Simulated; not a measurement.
# FeSb (P6_3/mmc): equation of state

Aim: energy against volume of FeSb in PBE, for its equilibrium volume and stiffness.

Everything below comes from runs of the program. Logs are shortened: lines on timing, memory, paths and dates and some standing lists are left out, and cuts for length are marked.

## Step 1: Starting point

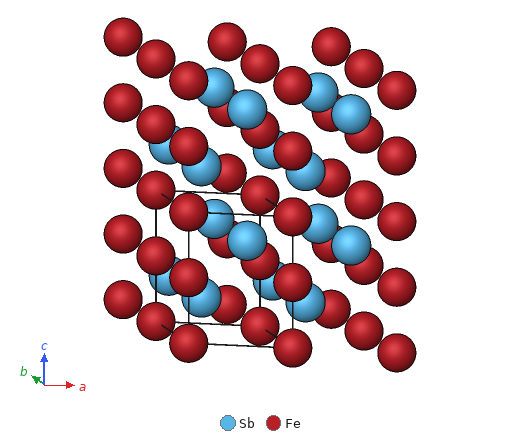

The structure, seen slightly off an axis (antimony blue, iron red).

## Step 2: Single point, PBE, collinear spin, ferromagnetic start, 17.21 Å³/atom (volume scaled by 0.94)

Input file input.yaml:

```yaml
crystal:
  lattice:
    - [3.9771196014, 0.0, 0.0]
    - [-1.9885598007, 3.4442866087, 0.0]
    - [0.0, 0.0, 5.0252767377]
  atoms:
    - { symbol: Sb, position: [0.6666666667, 0.3333333333, 0.75] }
    - { symbol: Sb, position: [0.3333333333, 0.6666666667, 0.25] }
    - { symbol: Fe, position: [0.0, 0.0, 0.5], spin: 3.0 }
    - { symbol: Fe, position: [0.0, 0.0, 0.0], spin: 3.0 }
hamiltonian:
  xc: pbe
  pseudopotentials: { kind: paw }
magnetization:
  spin_polarized: true
kpoints:
  mp_grid: { grid: [8, 8, 5] }
scf:
  occupations: { method: fermi_dirac, width: 0.05 }
output:
  forces: true
  stress: true
  eigenvalues: true
  write_density: true
  write_potential: true
  elf: true
  volumetric_format: npy
```

Potentials or basis: built-in PAW.

The run is started by

```console
> dft run input.yaml --threads 2 --pin off --max-ram 5120MiB --backend cpu --events-out ev --progress --plain --runs-dir out
```

What it wrote:

```text
Warning: RAYON_NUM_THREADS=2 ignored (pool sized by the plan → 2); use --threads N
Engine: dft, aarch64-unknown-linux-gnu
Pseudopotentials: kind: paw
Pseudopotential: Sb, paw, valence charge 15, recommended cutoff 420 eV (normal), Sb.paw
Pseudopotential: Fe, paw, valence charge 16, recommended cutoff 420 eV (normal), Fe.paw
Functional definition: PBE
  parameter kappa = 0.804
  parameter beta = 0.06672455060314922
  exchange = pbe_x(kappa = kappa, mu = beta*pi^2/3)
  correlation = pbe_c(beta = beta)
Crystal: 4 atoms, lattice volume = 68.838 Å³
Basis set: ecut = 420 eV, 1397 PW (Γ), exchange–correlation on 54×54×72 points (8 copies of the dense FFT grid, shifted against one another)
Bands: 41, of which v1, the nominal top of the filled ones, is band 31 counted from 1 (30 counted from 0)
Symmetry: 24 space group operations
Space group: P63/mmc (ITA 194), of the structure as read, at distance tolerance 4.1e-5 Å
Magnetic group: BNS 194.263 (UNI 1493), of the structure as read, at distance tolerance 4.1e-5 Å
k-points: 30 of 320
Non-local potential: Sb, projectors of the file, l = 0: 2, l = 1: 2, l = 2: 2, l = 3: 2
Non-local potential: Fe, projectors of the file, l = 0: 3, l = 1: 2, l = 2: 3, l = 3: 1
PAW form: soft (Blöchl's): semilocal exchange-correlation on the pseudo side does not see the compensation charge
PAW one-centre angular grid: Sb, 590 points (default); XC on 64 Gauss nodes
PAW one-centre angular grid: Fe, 590 points (default); XC on 64 Gauss nodes
Initial density: superposition of atomic densities (chi_scale 0.1, normalization cell)
Starting moments: Σ|m| = 6 μB on 2 of 4 sites
Initial wavefunctions: pseudopotential atomic-orbital guess
Functional: x = pbe(κ = 0.804, μ = 0.2195149727645171), c = pbe(β = 0.06672455060314922)
iter 1 solved again at ethr=2.12e-3 eV; its pass at ethr=3.10e-3 eV (dr2=1.31e0 eV) is discarded
SCF iter   1: F=—  HF=-21927.844186 eV  |F-HF|=—  |Δ(HF+E_count)|=         —  Δρ=7.01e-2 (↑7.01e-2 ↓6.06e-2)  dr2=1.33e0  dr2_m=2.44e0  M=3.458 μB ∫|m|=4.021 μB  β_m=0.30  ethr=2.12e-3  ⟨swp⟩=1.0  Hψ=12730  notcnv=0
Mixer restart at iter 1: flushing history
preconditioner: auto → Kerker (q_TF=auto, 2.681 Å⁻¹)  [metal: Δε(μ)=0.023 eV  Ē_g=18.717 eV  σ=0.050 eV  W_gap=0.11  n_scr=22 (ndim 8)  ℏωp=30.4 eV  f_vac=0.000  D(μ)=3.99/eV (n_scr^D=40)]
spin=Collinear: Kerker preconditioning applied to the charge; magnetization (m = ρ↑ − ρ↓) channel mixes plain (no charge-response kernel on spin).
SCF iter   2: F=—  HF=-21928.377876 eV  |F-HF|=—  |Δ(HF+E_count)|=   5.34e-1  Δρ=5.52e-2 (↑4.64e-2 ↓5.52e-2)  dr2=1.34e0  dr2_m=1.47e0  M=3.297 μB ∫|m|=3.874 μB  β_m=0.65  ethr=2.12e-3  ⟨swp⟩=1.9  Hψ=2746  notcnv=0  defer=1
SCF iter   3: F=—  HF=-21930.200960 eV  |F-HF|=—  |Δ(HF+E_count)|=    1.82e0  Δρ=4.46e-2 (↑4.46e-2 ↓1.82e-2)  dr2=5.28e-1  dr2_m=4.86e-1  M=2.385 μB ∫|m|=2.962 μB  β_m=0.64  ethr=2.12e-3  ⟨swp⟩=3.1  Hψ=5469  notcnv=0  defer=53
SCF iter   4: F=—  HF=-21929.542251 eV  |F-HF|=—  |Δ(HF+E_count)|=   6.59e-1  Δρ=6.42e-3 (↑6.42e-3 ↓5.50e-3)  dr2=5.31e-2  dr2_m=1.25e-2  M=2.218 μB ∫|m|=2.736 μB  β_m=0.70  ethr=8.51e-4  ⟨swp⟩=2.3  Hψ=5076  notcnv=0  defer=174
SCF iter   5: F=—  HF=-21929.761350 eV  |F-HF|=—  |Δ(HF+E_count)|=         —  Δρ=6.39e-3 (↑6.39e-3 ↓5.31e-3)  dr2=6.48e-2  dr2_m=6.02e-4  M=2.276 μB ∫|m|=2.771 μB  β_m=0.70  ethr=8.56e-5  ⟨swp⟩=2.0  Hψ=3394  notcnv=0  defer=174
Mixer restart at iter 5: flushing history
SCF iter   6: F=—  HF=-21929.822127 eV  |F-HF|=—  |Δ(HF+E_count)|=   6.08e-2  Δρ=2.61e-3 (↑2.61e-3 ↓1.45e-3)  dr2=3.56e-3  dr2_m=1.08e-3  M=2.306 μB ∫|m|=2.806 μB  β_m=0.66  ethr=8.56e-5  ⟨swp⟩=2.1  Hψ=4640  notcnv=0  defer=174
SCF iter   7: F=—  HF=-21929.819063 eV  |F-HF|=—  |Δ(HF+E_count)|=   3.06e-3  Δρ=2.65e-3 (↑2.19e-3 ↓2.65e-3)  dr2=1.71e-2  dr2_m=5.84e-5  M=2.303 μB ∫|m|=2.802 μB  β_m=0.66  ethr=5.74e-6  ⟨swp⟩=2.0  Hψ=5093  notcnv=0  defer=174
SCF iter   8: F=—  HF=-21929.819262 eV  |F-HF|=—  |Δ(HF+E_count)|=   2.00e-4  Δρ=1.59e-3 (↑1.59e-3 ↓8.00e-4)  dr2=1.71e-3  dr2_m=1.39e-4  M=2.321 μB ∫|m|=2.825 μB  β_m=0.83  ethr=5.74e-6  ⟨swp⟩=2.1  Hψ=4778  notcnv=0  defer=175
SCF iter   9: F=—  HF=-21929.820868 eV  |F-HF|=—  |Δ(HF+E_count)|=   1.61e-3  Δρ=3.81e-4 (↑3.81e-4 ↓2.49e-4)  dr2=1.40e-4  dr2_m=5.34e-6  M=2.314 μB ∫|m|=2.818 μB  β_m=0.91  ethr=2.76e-6  ⟨swp⟩=2.0  Hψ=4358  notcnv=0  defer=172
SCF iter  10: F=—  HF=-21929.820953 eV  |F-HF|=—  |Δ(HF+E_count)|=   8.51e-5  Δρ=8.60e-5 (↑8.60e-5 ↓7.74e-5)  dr2=1.52e-5  dr2_m=5.50e-8  M=2.313 μB ∫|m|=2.816 μB  β_m=0.96  ethr=2.27e-7  ⟨swp⟩=2.0  Hψ=4315  notcnv=0  defer=172
SCF iter  11: F=—  HF=-21929.820964 eV  |F-HF|=—  |Δ(HF+E_count)|=   1.11e-5  Δρ=5.47e-5 (↑5.47e-5 ↓4.28e-5)  dr2=6.01e-6  dr2_m=2.77e-8  M=2.312 μB ∫|m|=2.815 μB  β_m=0.98  ethr=2.45e-8  ⟨swp⟩=2.0  Hψ=3178  notcnv=0  defer=172
SCF iter  12: F=—  HF=-21929.820964 eV  |F-HF|=—  |Δ(HF+E_count)|=   1.78e-8  Δρ=1.04e-5 (↑1.04e-5 ↓2.28e-6)  dr2=9.13e-8  dr2_m=1.82e-8  M=2.312 μB ∫|m|=2.815 μB  β_m=0.99  ethr=9.69e-9  ⟨swp⟩=2.0  Hψ=2889  notcnv=0  defer=172
SCF iter  13: F=-21929.820964 eV  HF=-21929.820964 eV  |F-HF|=6.73e-10  |Δ(HF+E_count)|=   1.13e-8  Δρ=1.38e-6 (↑1.03e-6 ↓1.38e-6)  dr2=9.64e-10  dr2_m=1.86e-10  M=2.312 μB ∫|m|=2.815 μB  ethr=1.47e-10  ⟨swp⟩=11.5  Hψ=16154  notcnv=0
SCF 1 converged in 13 iterations: F = -21929.820964 eV  dr2 = 9.64e-10
SCF converged after 13 iterations
Magnetization: 2.3119 μB (32.1559 up, 29.8441 down)
Absolute magnetization: 2.8162 μB (∫|ρ↑−ρ↓|, with the PAW one-centre terms)
Spin contamination: 0.0811 ħ² per cell (⟨S²⟩ above its minimum at these occupations)
Per-site moments (μB) at R_I (Å): [(-0.05258374825925412, 1.0796813276376813), (-0.05258374825925396, 1.079681327637681), (1.2557612042747708, 1.036463327150625), (1.2557612042747701, 1.036463327150625)]
Free energy (F): -21929.820964 eV
Harris-Foulkes:  -21929.820964 eV  (|F-HF|=6.73e-10)
Internal energy: -21929.794756 eV  (E = F + TS)
E sigma→0 (E₀):  -21929.807860 eV
Entropy (-TS):   -0.026208 eV (-6.552 meV/atom)
Fermi energy:    15.381166 eV
--- Per-component energies (eV) ---
  E_band       = -694.961511
  E_kinetic    = 1127.214253
  E_local      = -7742.225973  (includes V_loc(G=0)·N_el)
  E_nonlocal   = 1166.544397
  E_hartree    = 3426.258674
  E_xc         = -515.160858
  E_vxc        = -499.861468  (∫ρ·V_xc dr)
  E_paw        = -11890.299750  (= ΣΔE_a)
  E_vpaw       = -1599.150855  (= ΣTr[D̂ρ^β])
  E_aug_tail   = 0.001676  (compensation charges beyond the density's cutoff)
  E_ewald      = -7502.127175
  E_smearing   = -0.026208  (= −TS)
  E_closure    = 0.000000  (closes the sum)
  Σ components = -21929.820964   (vs F -21929.820964, Δ=0.00e0)
--- Forces (eV/Å), atoms counted from 1 ---
  atom   1  Sb     0.00000000    -0.00000000     0.00000000
  atom   2  Sb    -0.00000000     0.00000000     0.00000000
  atom   3  Fe     0.00000000     0.00000000     0.00000000
  atom   4  Fe     0.00000000     0.00000000    -0.00000000
  max |Σ_I F_I| component: 4.63e-18 eV/Å
--- Stress (GPa, compression-positive) ---
        2.407335       0.000000       0.000000
        0.000000       2.407335       0.000000
        0.000000       0.000000       0.717542
  P = ⅓ Tr σ = 1.8441 GPa (18.441 kbar)
--- Band table (eV; the first three rows and the last of 60) ---
  k-point 0 ↑: bands = ["-71.8937", "-71.8666", "-38.3466", "-38.1139", "-37.8557", "-37.8557", "-37.8305", "-37.8305", "-13.6395", "-13.6395", "-13.6189", "-13.5987", "-13.5732", "-13.5732", "-13.5535", "-13.5535", "-13.5507", "-13.5507", "2.6936", "7.4289", "9.5416", "11.5099", "11.5099", "12.4095", "12.9288", "12.9288", "13.9583", "13.9583", "14.5665", "14.5665", "16.1751", "16.1751", "16.5269", "18.5440", "18.6456", "18.6456", "19.6021", "21.5944", "22.0753", "22.0753", "24.0510"]
  k-point 1 ↑: bands = ["-71.8911", "-71.8692", "-38.3246", "-38.1363", "-37.8533", "-37.8533", "-37.8330", "-37.8330", "-13.6352", "-13.6352", "-13.6167", "-13.6004", "-13.5848", "-13.5848", "-13.5490", "-13.5490", "-13.5479", "-13.5479", "2.9313", "6.2702", "10.8953", "11.6714", "11.6714", "12.5925", "13.0476", "13.0476", "13.5994", "13.5994", "14.2548", "14.2548", "16.1531", "16.7597", "16.7597", "18.5989", "18.6030", "18.6030", "19.0930", "21.7545", "21.7545", "21.8417", "23.0848"]
  k-point 2 ↑: bands = ["-71.8843", "-71.8760", "-38.2668", "-38.1948", "-37.8470", "-37.8470", "-37.8392", "-37.8392", "-13.6228", "-13.6228", "-13.6113", "-13.6051", "-13.6046", "-13.6046", "-13.5455", "-13.5455", "-13.5442", "-13.5442", "3.6366", "4.7798", "12.1354", "12.1354", "12.6187", "12.8347", "12.8347", "12.9701", "13.3729", "13.3729", "13.8131", "13.8131", "15.8050", "16.8461", "17.7073", "17.7073", "18.3668", "18.3668", "20.4031", "21.4783", "21.4783", "21.8461", "21.9133"]
  k-point 29 ↓: bands = ["-70.4596", "-70.4509", "-36.6702", "-36.5930", "-36.5613", "-36.5608", "-36.5530", "-36.5526", "-13.6412", "-13.6391", "-13.6371", "-13.6093", "-13.6000", "-13.5992", "-13.5678", "-13.5644", "-13.5619", "-13.5581", "5.7993", "5.9724", "9.7678", "10.1192", "10.7494", "11.7396", "13.7522", "13.7664", "14.2910", "14.8597", "15.0218", "15.0303", "15.6381", "15.7453", "16.0434", "16.1551", "19.7676", "20.4439", "22.6598", "22.8003", "23.8931", "24.4581", "24.6375"]
```

It took 9.7 s on 2 threads of Arm Neoverse V1, shared host; peak memory 0.46 GiB.

What came out:

| Item | Value |
| --- | --- |
| Free energy | -21929.8210 eV |
| Pressure | 1.8 GPa |
| Band gap on the k mesh | none (metal or under the smearing width) |
| Net moment | 2.31 μB per cell |
| Absolute moment | 2.82 μB per cell |
| Site moments | Sb -0.05; Fe +1.26 μB |

Caveat: only a ferromagnetic start was run, and an antiferromagnetic order may lie lower in energy.

## Step 3: Single point, PBE, collinear spin, ferromagnetic start, 17.58 Å³/atom (volume scaled by 0.96)

Changes to input.yaml since step 2:

```diff
@@ -2,5 +2,5 @@
   lattice:
-    - [3.9771196014, 0.0, 0.0]
-    - [-1.9885598007, 3.4442866087, 0.0]
-    - [0.0, 0.0, 5.0252767377]
+    - [4.0051284087, 0.0, 0.0]
+    - [-2.0025642044, 3.4685429474, 0.0]
+    - [0.0, 0.0, 5.0606671765]
   atoms:
@@ -23,5 +23 @@
   eigenvalues: true
-  write_density: true
-  write_potential: true
-  elf: true
-  volumetric_format: npy
```

Potentials or basis: built-in PAW.

The run is started by

```console
> dft run input.yaml --threads 2 --pin off --max-ram 5120MiB --backend cpu --events-out ev --progress --plain --runs-dir out
```

Wall time 8.5 s (2 threads of Arm Neoverse V1, shared host); peak memory 0.46 GiB.

It converged, with:

```
Free energy            : -21929.8260 eV
Pressure               : -0.7 GPa
Band gap on the k mesh : none (metal or under the smearing width)
Net moment             : 2.42 μB per cell
Absolute moment        : 2.97 μB per cell
Site moments           : Sb -0.06; Fe +1.32 μB
```

Caveat: only a ferromagnetic start was run, and an antiferromagnetic order may lie lower in energy.

## Step 4: Single point, PBE, collinear spin, ferromagnetic start, 17.94 Å³/atom (volume scaled by 0.98)

Changes to input.yaml since step 3:

```diff
@@ -2,5 +2,5 @@
   lattice:
-    - [4.0051284087, 0.0, 0.0]
-    - [-2.0025642044, 3.4685429474, 0.0]
-    - [0.0, 0.0, 5.0606671765]
+    - [4.0327508568, 0.0, 0.0]
+    - [-2.0163754284, 3.4924646892, 0.0]
+    - [0.0, 0.0, 5.0955694324]
   atoms:
```

The run is started by

```console
> dft run input.yaml --threads 2 --pin off --max-ram 5120MiB --backend cpu --events-out ev --progress --plain --runs-dir out
```

Wall time 9.4 s (2 threads of Arm Neoverse V1, shared host); peak memory 0.46 GiB.

The run converged. Its results:

```yaml
Free_energy: -21929.8108 eV
Pressure: -2.6 GPa
Band_gap_on_the_k_mesh: none (metal or under the smearing width)
Net_moment: 2.65 μB per cell
Absolute_moment: 3.24 μB per cell
Site_moments: Sb -0.06; Fe +1.44 μB
```

Caveat: only a ferromagnetic start was run, and an antiferromagnetic order may lie lower in energy.

## Step 5: Single point, PBE, collinear spin, ferromagnetic start, 18.31 Å³/atom

Changes to input.yaml since step 4:

```diff
@@ -2,5 +2,5 @@
   lattice:
-    - [4.0327508568, 0.0, 0.0]
-    - [-2.0163754284, 3.4924646892, 0.0]
-    - [0.0, 0.0, 5.0955694324]
+    - [4.06, 0.0, 0.0]
+    - [-2.03, 3.5160631394, 0.0]
+    - [0.0, 0.0, 5.13]
   atoms:
```

The run is started by

```console
> dft run input.yaml --threads 2 --pin off --max-ram 5120MiB --backend cpu --events-out ev --progress --plain --runs-dir out
```

Wall time 9.3 s (2 threads of Arm Neoverse V1, shared host); peak memory 0.46 GiB.

Results (log left out):

- Free energy: -21929.7808 eV
- Pressure: -3.9 GPa
- Band gap on the k mesh: none (metal or under the smearing width)
- Net moment: 2.97 μB per cell
- Absolute moment: 3.59 μB per cell
- Site moments: Sb -0.07; Fe +1.61 μB

Caveat: only a ferromagnetic start was run, and an antiferromagnetic order may lie lower in energy.

## Step 6: Single point, PBE, collinear spin, ferromagnetic start, 18.67 Å³/atom (volume scaled by 1.02)

Changes to input.yaml since step 5:

```diff
@@ -2,5 +2,5 @@
   lattice:
-    - [4.06, 0.0, 0.0]
-    - [-2.03, 3.5160631394, 0.0]
-    - [0.0, 0.0, 5.13]
+    - [4.0868882008, 0.0, 0.0]
+    - [-2.0434441004, 3.5393490044, 0.0]
+    - [0.0, 0.0, 5.1639745]
   atoms:
```

Potentials or basis: built-in PAW.

The run is started by

```console
> dft run input.yaml --threads 2 --pin off --max-ram 5120MiB --backend cpu --events-out ev --progress --plain --runs-dir out
```

Run time: 9.7 s. Hardware: 2 threads of Arm Neoverse V1, shared host; peak memory 0.47 GiB.

The run converged. Its results:

- Free energy: -21929.7392 eV
- Pressure: -5.2 GPa
- Band gap on the k mesh: none (metal or under the smearing width)
- Net moment: 3.21 μB per cell
- Absolute moment: 3.86 μB per cell
- Site moments: Sb -0.07; Fe +1.73 μB

Caveat: only a ferromagnetic start was run, and an antiferromagnetic order may lie lower in energy.

## Step 7: Single point, PBE, collinear spin, ferromagnetic start, 19.04 Å³/atom (volume scaled by 1.04)

Changes to input.yaml since step 6:

```diff
@@ -2,5 +2,5 @@
   lattice:
-    - [4.0868882008, 0.0, 0.0]
-    - [-2.0434441004, 3.5393490044, 0.0]
-    - [0.0, 0.0, 5.1639745]
+    - [4.1134271795, 0.0, 0.0]
+    - [-2.0567135898, 3.5623324341, 0.0]
+    - [0.0, 0.0, 5.1975077416]
   atoms:
```

The run is started by

```console
> dft run input.yaml --threads 2 --pin off --max-ram 5120MiB --backend cpu --events-out ev --progress --plain --runs-dir out
```

It took 10 s on 2 threads of Arm Neoverse V1, shared host; peak memory 0.47 GiB.

Results (log left out):

```yaml
Free_energy: -21929.6867 eV
Pressure: -6.3 GPa
Band_gap_on_the_k_mesh: none (metal or under the smearing width)
Net_moment: 3.41 μB per cell
Absolute_moment: 4.09 μB per cell
Site_moments: Sb -0.07; Fe +1.84 μB
```

Caveat: only a ferromagnetic start was run, and an antiferromagnetic order may lie lower in energy.

## Step 8: Single point, PBE, collinear spin, ferromagnetic start, 19.41 Å³/atom (volume scaled by 1.06)

Changes to input.yaml since step 7:

```diff
@@ -2,5 +2,5 @@
   lattice:
-    - [4.1134271795, 0.0, 0.0]
-    - [-2.0567135898, 3.5623324341, 0.0]
-    - [0.0, 0.0, 5.1975077416]
+    - [4.139628059, 0.0, 0.0]
+    - [-2.0698140295, 3.5850230614, 0.0]
+    - [0.0, 0.0, 5.230613779]
   atoms:
```

The run is started by

```console
> dft run input.yaml --threads 2 --pin off --max-ram 5120MiB --backend cpu --events-out ev --progress --plain --runs-dir out
```

Wall time 10 s (2 threads of Arm Neoverse V1, shared host); peak memory 0.47 GiB.

It converged, with:

- Free energy: -21929.6269 eV
- Pressure: -6.7 GPa
- Band gap on the k mesh: none (metal or under the smearing width)
- Net moment: 3.76 μB per cell
- Absolute moment: 4.44 μB per cell
- Site moments: Sb -0.07; Fe +2.01 μB

Caveat: only a ferromagnetic start was run, and an antiferromagnetic order may lie lower in energy.

## Step 9: Equation of state, PBE, collinear spin, ferromagnetic start

Potentials or basis: built-in PAW.

This step only gathers the single runs of the series.

Results:

```
Equilibrium volume                        : 17.47 Å³/atom (rough: see the caveat)
Bulk modulus at fixed shape and positions : 104 GPa (rough)
```

Energy against volume, from the lowest point:
| volume (Å³/atom) | energy (meV/atom) |
| --- | --- |
| 17.209 | 1.25 |
| 17.576 | 0.00 |
| 17.942 | 3.80 |
| 18.308 | 11.29 |
| 18.674 | 21.69 |
| 19.040 | 34.83 |
| 19.406 | 49.77 |

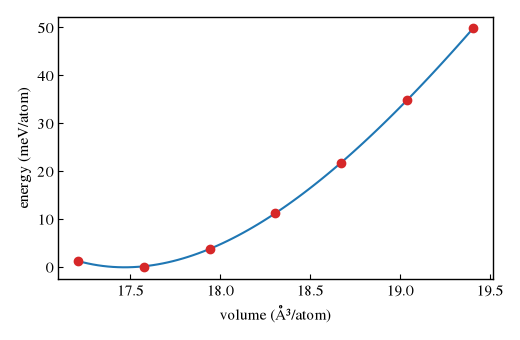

Energy against volume with the fitted curve.

Caveat: the fit is doubtful: noisy points or a state that changes with volume; the cell was scaled at fixed shape and fractional positions, which overstates the stiffness of a crystal with free parameters, most of all of layers and chains. The run has no spin-orbit coupling, so splittings on Sb are missing.
